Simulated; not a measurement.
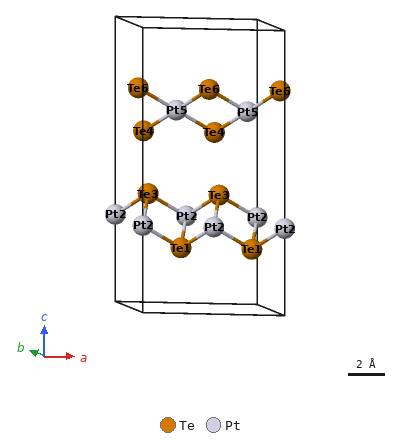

Figure 1. The structure as given in the input (ball-and-stick view of the 2 × 1 repeat of the cell, with the vacuum cut short, seen slightly off an axis; atoms are numbered from 1 in the order of the input). Near neighbours in the crystal (not all of them lie inside the picture): Te has 3 Pt at 2.69 Å; Pt has 6 Te at 2.69 Å.

# Mending a single-point calculation on PtTe$_{2}$

System: PtTe$_{2}$ (slab, 6 atoms in the cell).
Method of run A: DFT, PBE, dispersion d3bj, plane waves, PAW, PAW set soft_1.

The structure derives from an entry of the Crystallography Open Database. Text and figures count atoms from 1; the logs count them from 0 in places.

## The input, run A
```yaml
crystal:
  lattice:
    - [3.9734935633, 0.0, 0.0]
    - [-1.9867467817, 3.4411463676, 0.0]
    - [0.0, 0.0, 23.1334675916]
  atoms:
    - { symbol: Te, position: [0.6666666667, 0.3333333333, 0.1945233667] }
    - { symbol: Pt, position: [0.0, 0.0, 0.2554034269] }
    - { symbol: Te, position: [0.3333333333, 0.6666666667, 0.316283487] }
    - { symbol: Te, position: [0.3333333333, 0.8333333333, 0.4645535198] }
    - { symbol: Pt, position: [-0.3333333333, 0.5, 0.52543358] }
    - { symbol: Te, position: [0.0, 1.1666666667, 0.5863136401] }
basis:
  ecutwfc: 420
  ENCUT: 400
kpoints:
  mp_grid: { grid: [9, 9, 1] }
hamiltonian:
  xc: pbe
  pseudopotentials: { kind: paw, paw: { folder: soft_1 } }
  dispersion: d3bj
scf:
  occupations: { method: gaussian, width: 0.05 }
  max_iter: 50
output:
  forces: true
  eigenvalues: true
efield:
  axis: 3
  dipole_correction: true
  ramp_width: 0.04
```

Command:
```bash
dft run input.yaml --threads 1 --pin off --max-ram 3072MiB --backend cpu --events-out ev --progress --plain --runs-dir out
```

Hardware: 1 thread of Arm Neoverse V1, 24 GiB of memory available, shared host.

## Output (run A)
```
Error: YAML parse error: error: line 15 column 3: unknown field `ENCUT`, expected one of ecutwfc, ecutrho_ratio, smooth_cutoff_half_width, xc_grid, low_memory, fft_grid_basis, precision, gaussian, splines
  --> <input>:15:3
   |
13 | basis:
14 |   ecutwfc: 420
15 |   ENCUT: 400
   |   ^ unknown field `ENCUT`, expected one of ecutwfc, ecutrho_ratio, smooth_cutoff_half_width, xc_grid, low_memory, fft_grid_basis, precision, gaussian, splines
16 | kpoints:
17 |   mp_grid: { grid: [9, 9, 1] }
   |
```

What went wrong, and how is the input to be mended?

Answer. The input was spoiled on purpose: a keyword of another program (`basis.ENCUT`). The program refused the input: “YAML parse error: error: line 15 column 3: unknown field `ENCUT`, expected one of ecutwfc, ecutrho_ratio, smooth_cutoff_half_width, xc_grid, low_memory, fft_grid_basis, precision, gaussian, splines --> <input>:15:3 | 13 | basis: 14 | ecutwfc: 420 15 | ENCUT: 400 | ^ unknown field `ENCUT`, expected one of ecutwfc, …”

A run of the same system that converges differs from this input as follows (lines with − go, lines with + come):
```diff
-  ENCUT: 400
-  max_iter: 50
```

## Output, shortened to warnings, some set-up lines, iterations and results (run B)
```
Basis set: ecut = 420 eV, 6269 PW (Γ), exchange–correlation on 54×54×320 points (8 copies of the dense FFT grid, shifted against one another)
Symmetry: 1 space group operations
k-points: 41 of 81 (time reversal used)
Initial density: superposition of atomic densities (neutral atoms: chi_scale 0, normalization atom)
[...]
SCF iter   1: F=—  HF=-52974.960045 eV  |F-HF|=—  |Δ(HF+E_count)|=         —  Δρ=3.92e-2  dr2=4.49e0  ethr=3.10e-3  p=0.000 e·Å  D=8.20e-7 V/Å  ΔV_dip=-0.00 eV  …
SCF iter   2: F=—  HF=-52974.385599 eV  |F-HF|=—  |Δ(HF+E_count)|=   5.74e-1  Δρ=1.60e-2  dr2=1.65e0  ethr=3.10e-3  p=-0.000 e·Å  D=-2.17e-5 V/Å  ΔV_dip=0.00 eV  …
SCF iter   3: F=—  HF=-52974.129293 eV  |F-HF|=—  |Δ(HF+E_count)|=   2.56e-1  Δρ=5.22e-3  dr2=1.10e-1  ethr=1.65e-3  p=-0.000 e·Å  D=-6.01e-5 V/Å  ΔV_dip=0.00 eV  …
SCF iter   4: F=—  HF=-52974.123605 eV  |F-HF|=—  |Δ(HF+E_count)|=   5.69e-3  Δρ=1.30e-3  dr2=8.86e-3  ethr=1.10e-4  p=-0.000 e·Å  D=-4.49e-5 V/Å  ΔV_dip=0.00 eV  …
SCF iter   5: F=—  HF=-52974.122404 eV  |F-HF|=—  |Δ(HF+E_count)|=   1.20e-3  Δρ=5.14e-4  dr2=1.31e-3  ethr=8.86e-6  p=-0.000 e·Å  D=-2.24e-5 V/Å  ΔV_dip=0.00 eV  …
SCF iter   6: F=—  HF=-52974.122541 eV  |F-HF|=—  |Δ(HF+E_count)|=   1.37e-4  Δρ=1.68e-4  dr2=1.50e-4  ethr=1.31e-6  p=-0.000 e·Å  D=-8.88e-6 V/Å  ΔV_dip=0.00 eV  …
SCF iter   7: F=—  HF=-52974.122540 eV  |F-HF|=—  |Δ(HF+E_count)|=   1.48e-6  Δρ=4.92e-5  dr2=1.48e-5  ethr=1.50e-7  p=-0.000 e·Å  D=-7.34e-6 V/Å  ΔV_dip=0.00 eV  …
SCF iter   8: F=—  HF=-52974.122598 eV  |F-HF|=—  |Δ(HF+E_count)|=   5.83e-5  Δρ=1.40e-5  dr2=1.72e-6  ethr=1.48e-8  p=-0.000 e·Å  D=-3.05e-6 V/Å  ΔV_dip=0.00 eV  …
SCF iter   9: F=—  HF=-52974.122598 eV  |F-HF|=—  |Δ(HF+E_count)|=   2.80e-8  Δρ=4.74e-6  dr2=1.71e-7  ethr=1.72e-9  p=-0.000 e·Å  D=-3.55e-6 V/Å  ΔV_dip=0.00 eV  …
SCF iter  10: F=-52974.122598 eV  HF=-52974.122598 eV  |F-HF|=3.47e-9  |Δ(HF+E_count)|=   2.41e-8  Δρ=1.18e-6  dr2=1.15e-8  ethr=1.00e-10  p=-0.000 e·Å  D=-2.35e-6 V/Å  …
SCF 1 converged in 10 iterations: F = -52974.122598 eV  dr2 = 1.15e-8
SCF converged after 10 iterations
Free energy (F): -52974.122598 eV
Harris-Foulkes:  -52974.122598 eV  (|F-HF|=3.47e-9)
Internal energy: -52974.119109 eV  (E = F + TS)
E sigma→0 (E₀):  -52974.120853 eV
Entropy (-TS):   -0.003489 eV (-0.581 meV/atom)
Fermi energy:    4.155083 eV
Dipole field:    D = 0.000052 V/Å  (p = 0.000091 e·Å, saw-weighted, corrected)
Work function:   Φ+ = 4.2258 eV   Φ− = 4.2270 eV
Levels:          The Fermi level and band energies are counted from a zero that moves with the ramp; work functions are not
--- Per-component energies (eV) ---
  E_band       = -2352.316581
  E_kinetic    = 1883.703574
  E_local      = -75816.411463  (includes V_loc(G=0)·N_el)
  E_nonlocal   = 668.846930
  E_hartree    = 37040.450220
  E_xc         = -955.249015
  E_vxc        = -951.326025  (∫ρ·V_xc dr)
  E_paw        = -37652.024915  (= ΣΔE_a)
  E_vpaw       = -2218.047219  (= ΣTr[D̂ρ^β])
  E_aug_tail   = 0.002510  (compensation charges beyond the density's cutoff)
  E_efield     = 0.000000  (sawtooth field / dipole correction)
  E_vefield    = 0.000000  (∫n·V_field dr)
  E_ewald      = 21859.011801
  E_disp       = -2.448752  (pairwise vdW)
  E_smearing   = -0.003489  (= −TS)
  E_closure    = -0.000000  (closes the sum)
  Σ components = -52974.122598   (vs F -52974.122598, Δ=0.00e0)
--- Forces (eV/Å), atoms counted from 1 ---
  atom   1  Te     0.03138783    -0.05153145    -0.00714384
  atom   2  Pt    -0.02468315     0.04808904     0.04389830
  atom   3  Te     0.04568333    -0.08594340    -0.14734371
  atom   4  Te    -0.04568258     0.08594292     0.14736886
  atom   5  Pt     0.02468118    -0.04808570    -0.04390810
  atom   6  Te    -0.03138604     0.05152862     0.00712714
  max |Σ_I F_I| component: 1.35e-6 eV/Å
```

## The two runs side by side

| quantity | run A | run B |
| --- | --- | --- |
| outcome | refused | converged |
| free energy per atom (eV) | – | −8829.0204 |
| gap on the mesh (eV) | – | 0.04 |
| work function (eV) | – | 4.23 |
| largest force (eV/Å) | – | 0.177 |
| SCF iterations | – | 10 |
| irreducible k-points | – | 41 |
| plane waves at Γ | – | 6269 |

Notes on run B: Spin–orbit coupling is left out, which matters for Pt.
